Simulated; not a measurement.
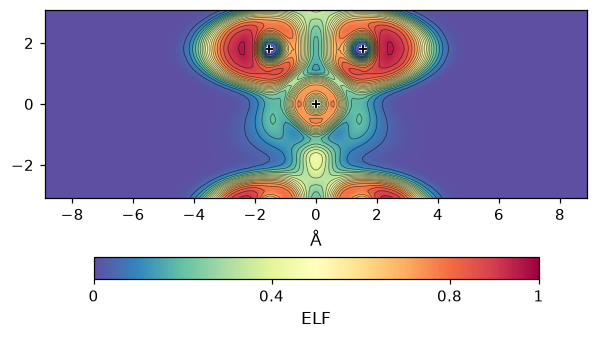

The ELF on a plane through atoms (crosses mark nuclei in the plane).

These are results of Kohn-Sham DFT of a periodic cell, PBEsol, built-in PAW, not measurements.

Candidates:
A. MoS₂, a = 3.14 Å, b = 3.14 Å, c = 17.10 Å, α = 90.00°, β = 90.00°, γ = 120.00°. Space group P-6m2; a cell that goes back to a database of computed crystals (as listed there, or changed since), not necessarily the ambient phase; not relaxed (largest force 0.6 eV/Å).
B. CoPdO₂, a = 2.86 Å, b = 2.86 Å, c = 17.87 Å, α = 90.00°, β = 90.00°, γ = 120.00°. Space group R-3m; a cell that goes back to a database of computed crystals (as listed there, or changed since), not necessarily the ambient phase; computed pressure about −11 GPa in this cell; the program warned that a starting moment wasn't kept; spin-polarised, but the moments vanished.
C. InRh, a = 3.26 Å, b = 3.26 Å, c = 3.26 Å, α = 90.00°, β = 90.00°, γ = 90.00°. Space group Pm-3m; computed pressure about −10 GPa in this cell.

Q: Which candidate gave the map?

A: Candidate A: MoS₂ on the (110) plane of the conventional cell, which holds Mo and S. Mo–S (2.37 Å): the ELF peaks at about 0.85 in the valence shell of S, 0.8 Å from its nucleus, and is about 0.45 at the midpoint.

Run times: 3 timed runs behind this (PBEsol single point; inputs of 2 to 4 atoms) took 0.99 to 18 s of wall time each, on 1 to 2 threads of Intel Xeon Platinum 8375C (Ice Lake) or Intel Xeon at 2.3 GHz. The hosts were shared, so the times are rough. The program was a development build.
